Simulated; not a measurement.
**Single-point calculation of SnS (part 2 of 2)**

Continued. System: SnS (slab, 32 atoms in the cell). Method: DFT PBE+D3(BJ), scalar-relativistic, plane waves, PAW, no spin polarisation; cutoff 420 eV, 2×2×1 k-mesh, Gaussian smearing of 0.05 eV. The structure derives from an entry of the Crystallography Open Database. It belongs to a series of runs on one base structure; here: the slab at its places in the relaxed adsorbed structure.

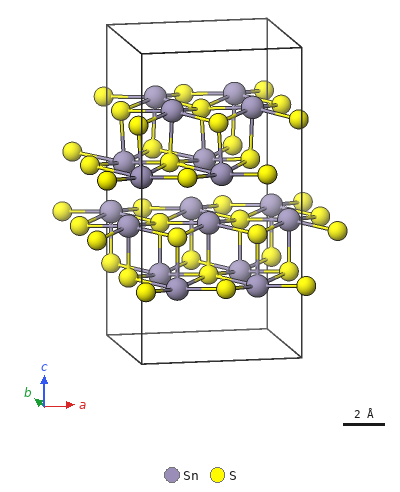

**Figure 1.** The structure as given in the input (ball-and-stick view of the cell of the calculation, with the vacuum cut short, seen slightly off an axis; bonded neighbours outside the cell are drawn too).

## The program's output, continued
```
  k-point 0: bands = ["-20.0252", "-20.0164", "-20.0121", "-20.0041", "-20.0014", "-20.0002", "-19.9991", "-19.9985", "-19.9964", "-19.9928", "-19.9887", "-19.9882", "-19.9881", "-19.9856", "-19.9849", "-19.9798", "-19.9776", "-19.9756", "-19.9723", "-19.9714", "-19.9714", "-19.9704", "-19.9699", "-19.9690", "-19.9675", "-19.9667", "-19.9666", "-19.9660", "-19.9659", "-19.9637", "-19.9590", "-19.9588", "-19.9577", "-19.9568", "-19.9546", "-19.9532", "-19.9532", "-19.9527", "-19.9492", "-19.9487",
      "-19.9453", "-19.9450", "-19.9417", "-19.9390", "-19.9388", "-19.9363", "-19.9356", "-19.9346", "-19.9342", "-19.9318", "-19.9275", "-19.9261", "-19.9259", "-19.9256", "-19.9234", "-19.9218", "-19.9213", "-19.9207", "-19.9199", "-19.9190", "-19.9173", "-19.9157", "-19.9152", "-19.9147", "-19.9137", "-19.9129", "-19.9129", "-19.9114", "-19.9112", "-19.9079", "-19.9069", "-19.9040", "-19.9038", "-19.8993", "-19.8972", "-19.8971", "-19.8949", "-19.8921", "-19.8879", "-19.8872",
      "-12.5345", "-12.3774", "-11.4764", "-11.3937", "-11.3684", "-11.3048", "-11.2918", "-11.2797", "-11.2795", "-11.2632", "-11.0560", "-10.9709", "-10.9374", "-10.8792", "-10.8681", "-10.8345", "-6.8214", "-6.3886", "-6.3768", "-6.1899", "-6.0852", "-6.0360", "-6.0324", "-5.6920", "-5.6167", "-5.0792", "-4.9799", "-4.9162", "-4.8016", "-4.7064", "-4.1576", "-4.1026", "-3.9164", "-3.8686", "-3.4444", "-3.3006", "-3.2579", "-2.6075", "-2.5748", "-2.5303",
      "-2.4880", "-2.3735", "-2.3301", "-2.1701", "-2.1322", "-2.0168", "-1.9978", "-1.9961", "-1.9101", "-1.8144", "-1.0759", "-1.0737", "-1.0634", "-1.0458", "-1.0235", "-1.0017", "-0.9393", "-0.8309", "-0.8212", "-0.8083", "-0.7879", "-0.7822", "-0.7717", "-0.7609", "-0.7163", "-0.7020", "-0.7019", "-0.6932", "-0.6353", "-0.6219", "0.4548", "0.5174", "0.5540", "0.7853", "0.7891", "0.8266", "0.8342", "0.9635", "0.9841", "1.3333",
      "2.1743", "2.7339", "2.7543", "2.7822", "2.8021", "2.8657", "2.9389", "2.9459", "3.1625", "3.1877", "3.4730", "3.5030", "3.5920", "3.6787", "3.7386", "3.7862", "3.7913", "4.1640", "4.1713", "4.2129", "4.2197", "4.2921", "4.3161", "4.4256", "4.6580", "4.6728", "4.7458", "4.8928", "4.9464", "5.1698", "5.3799", "5.5044"]
  k-point 1: bands = ["-20.0148", "-20.0118", "-20.0065", "-20.0036", "-20.0025", "-20.0018", "-19.9948", "-19.9929", "-19.9919", "-19.9917", "-19.9885", "-19.9880", "-19.9867", "-19.9843", "-19.9820", "-19.9814", "-19.9800", "-19.9794", "-19.9767", "-19.9738", "-19.9732", "-19.9729", "-19.9721", "-19.9715", "-19.9711", "-19.9707", "-19.9651", "-19.9649", "-19.9635", "-19.9630", "-19.9614", "-19.9574", "-19.9566", "-19.9565", "-19.9553", "-19.9553", "-19.9522", "-19.9513", "-19.9500", "-19.9486",
      "-19.9459", "-19.9452", "-19.9412", "-19.9403", "-19.9396", "-19.9374", "-19.9357", "-19.9348", "-19.9320", "-19.9317", "-19.9274", "-19.9260", "-19.9249", "-19.9244", "-19.9242", "-19.9233", "-19.9232", "-19.9212", "-19.9190", "-19.9181", "-19.9176", "-19.9169", "-19.9149", "-19.9146", "-19.9142", "-19.9139", "-19.9125", "-19.9121", "-19.9120", "-19.9085", "-19.9075", "-19.9071", "-19.9023", "-19.9012", "-19.8985", "-19.8965", "-19.8951", "-19.8918", "-19.8905", "-19.8873",
      "-12.1801", "-12.1795", "-12.0463", "-12.0400", "-11.2605", "-11.2498", "-11.1093", "-11.1079", "-11.0930", "-11.0906", "-11.0857", "-11.0847", "-11.0011", "-10.9847", "-10.8591", "-10.8507", "-6.3192", "-6.3150", "-6.2782", "-6.2599", "-5.8479", "-5.8305", "-5.7113", "-5.7072", "-5.6427", "-5.6389", "-5.2585", "-5.2564", "-4.8397", "-4.8229", "-4.6398", "-4.6326", "-3.1028", "-3.0940", "-2.9796", "-2.9699", "-2.8432", "-2.8368", "-2.7372", "-2.7286",
      "-2.7206", "-2.7122", "-1.9472", "-1.9321", "-1.8596", "-1.8555", "-1.6944", "-1.6920", "-1.6841", "-1.6772", "-1.4883", "-1.4863", "-1.4169", "-1.4139", "-1.4004", "-1.3938", "-1.3411", "-1.3318", "-1.2559", "-1.2292", "-0.7204", "-0.7043", "-0.6616", "-0.6459", "-0.5591", "-0.5445", "-0.4231", "-0.4215", "-0.3429", "-0.3036", "-0.2538", "-0.2281", "0.1308", "0.1413", "0.3241", "0.3365", "0.6301", "0.6523", "0.7881", "0.8205",
      "2.7505", "2.7609", "2.9817", "3.0017", "3.2040", "3.2190", "3.5093", "3.5220", "3.9479", "3.9535", "3.9940", "4.0020", "4.1578", "4.1705", "4.2087", "4.2245", "4.4158", "4.4299", "4.4501", "4.4714", "4.5875", "4.6380", "4.8465", "4.8517", "4.9180", "4.9318", "5.1729", "5.1810", "5.3683", "5.3786", "5.4329", "5.4634"]
  k-point 2: bands = ["-20.0142", "-20.0106", "-20.0083", "-20.0057", "-20.0008", "-20.0001", "-19.9975", "-19.9960", "-19.9942", "-19.9913", "-19.9910", "-19.9895", "-19.9893", "-19.9843", "-19.9829", "-19.9808", "-19.9806", "-19.9761", "-19.9749", "-19.9742", "-19.9730", "-19.9722", "-19.9695", "-19.9688", "-19.9669", "-19.9655", "-19.9637", "-19.9628", "-19.9619", "-19.9607", "-19.9603", "-19.9591", "-19.9587", "-19.9556", "-19.9545", "-19.9542", "-19.9531", "-19.9524", "-19.9521", "-19.9493",
      "-19.9453", "-19.9443", "-19.9439", "-19.9438", "-19.9419", "-19.9395", "-19.9332", "-19.9328", "-19.9324", "-19.9322", "-19.9312", "-19.9293", "-19.9261", "-19.9258", "-19.9252", "-19.9219", "-19.9214", "-19.9203", "-19.9174", "-19.9174", "-19.9172", "-19.9163", "-19.9160", "-19.9154", "-19.9146", "-19.9145", "-19.9137", "-19.9135", "-19.9114", "-19.9089", "-19.9080", "-19.9047", "-19.9034", "-19.9004", "-19.8969", "-19.8961", "-19.8942", "-19.8939", "-19.8880", "-19.8875",
      "-12.1982", "-12.1712", "-12.0488", "-12.0278", "-11.1957", "-11.1939", "-11.1690", "-11.1640", "-11.1312", "-11.0856", "-11.0847", "-11.0599", "-11.0162", "-10.9945", "-10.8489", "-10.8372", "-6.4243", "-6.4064", "-5.9193", "-5.9029", "-5.9026", "-5.8760", "-5.7409", "-5.7378", "-5.6266", "-5.5950", "-5.5899", "-5.5771", "-4.8912", "-4.8827", "-4.4985", "-4.4870", "-3.0852", "-3.0619", "-2.9423", "-2.9322", "-2.9221", "-2.9156", "-2.7292", "-2.7278",
      "-2.7169", "-2.6952", "-1.9119", "-1.8826", "-1.8558", "-1.8392", "-1.7185", "-1.6958", "-1.6549", "-1.6490", "-1.5636", "-1.5552", "-1.5509", "-1.5403", "-1.2526", "-1.2478", "-1.1658", "-1.1534", "-1.1530", "-1.1441", "-0.7699", "-0.7664", "-0.7552", "-0.7471", "-0.7443", "-0.7355", "-0.5657", "-0.5531", "-0.1681", "-0.1538", "-0.1485", "-0.1389", "0.2948", "0.2988", "0.4281", "0.4323", "0.5013", "0.5124", "0.6339", "0.6482",
      "2.6991", "2.7087", "3.2797", "3.2919", "3.3077", "3.3191", "3.3268", "3.3304", "3.6948", "3.7142", "3.8190", "3.8375", "4.2843", "4.2938", "4.3754", "4.3861", "4.3960", "4.4041", "4.5514", "4.5675", "4.7425", "4.7508", "4.7613", "4.7727", "4.8560", "4.9005", "4.9975", "4.9984", "5.2470", "5.2608", "5.3512", "5.3840"]
  k-point 3: bands = ["-20.0076", "-20.0044", "-20.0029", "-20.0004", "-19.9983", "-19.9971", "-19.9964", "-19.9951", "-19.9925", "-19.9900", "-19.9894", "-19.9881", "-19.9872", "-19.9860", "-19.9823", "-19.9822", "-19.9814", "-19.9813", "-19.9762", "-19.9761", "-19.9742", "-19.9738", "-19.9730", "-19.9713", "-19.9705", "-19.9669", "-19.9639", "-19.9637", "-19.9633", "-19.9631", "-19.9624", "-19.9621", "-19.9588", "-19.9537", "-19.9530", "-19.9517", "-19.9504", "-19.9491", "-19.9488", "-19.9484",
      "-19.9466", "-19.9464", "-19.9449", "-19.9412", "-19.9406", "-19.9376", "-19.9359", "-19.9353", "-19.9323", "-19.9314", "-19.9301", "-19.9291", "-19.9284", "-19.9274", "-19.9267", "-19.9225", "-19.9208", "-19.9195", "-19.9186", "-19.9183", "-19.9177", "-19.9172", "-19.9167", "-19.9163", "-19.9158", "-19.9153", "-19.9145", "-19.9122", "-19.9114", "-19.9106", "-19.9071", "-19.9058", "-19.9025", "-19.9018", "-19.8989", "-19.8962", "-19.8961", "-19.8924", "-19.8902", "-19.8875",
      "-11.8706", "-11.8676", "-11.8447", "-11.8439", "-11.7434", "-11.7392", "-11.7259", "-11.7188", "-10.9443", "-10.9294", "-10.9203", "-10.9081", "-10.8271", "-10.8238", "-10.8167", "-10.8103", "-6.2748", "-6.2564", "-6.2497", "-6.2385", "-5.6800", "-5.6703", "-5.6678", "-5.6502", "-5.0144", "-5.0032", "-4.9979", "-4.9957", "-4.8882", "-4.8868", "-4.8739", "-4.8686", "-3.3445", "-3.3438", "-3.3329", "-3.3324", "-3.3085", "-3.3071", "-3.3026", "-3.2993",
      "-2.7127", "-2.7035", "-2.6864", "-2.6821", "-1.8844", "-1.8808", "-1.8704", "-1.8617", "-1.8480", "-1.8456", "-1.8453", "-1.8425", "-1.5804", "-1.5692", "-1.5689", "-1.5534", "-0.5870", "-0.5723", "-0.5704", "-0.5648", "-0.5186", "-0.5140", "-0.5107", "-0.5018", "-0.1662", "-0.1620", "-0.1602", "-0.1528", "-0.1408", "-0.1376", "-0.1264", "-0.1230", "0.7328", "0.7514", "0.7609", "0.7725", "0.8188", "0.8249", "0.8297", "0.8323",
      "2.7187", "2.7251", "2.7254", "2.7282", "3.1721", "3.1738", "3.1758", "3.1771", "3.7380", "3.7395", "3.7460", "3.7500", "3.8718", "3.8751", "3.8878", "3.8948", "4.0636", "4.0783", "4.0802", "4.0817", "4.6330", "4.6453", "4.6588", "4.6605", "4.9790", "4.9875", "4.9916", "4.9940", "5.1392", "5.1495", "5.1602", "5.1664"]
```

## Summary

```csv
quantity,value
outcome,converged
electrons treated,320
free energy,−110843.1582 eV
"vacuum level above the Fermi level, top face",3.81 eV
"vacuum level above the Fermi level, bottom face",3.80 eV
Fermi energy,1.754 eV
gap on the k-point mesh,0.84 eV
work function (upper face),3.81 eV
largest force (length of the vector),0.123 eV/Å
hardware,"4 threads of Arm Neoverse V1, 24 GiB of memory available, shared host"
wall time,49 s (CPU time 3 min)
peak memory,6.1 GiB
```
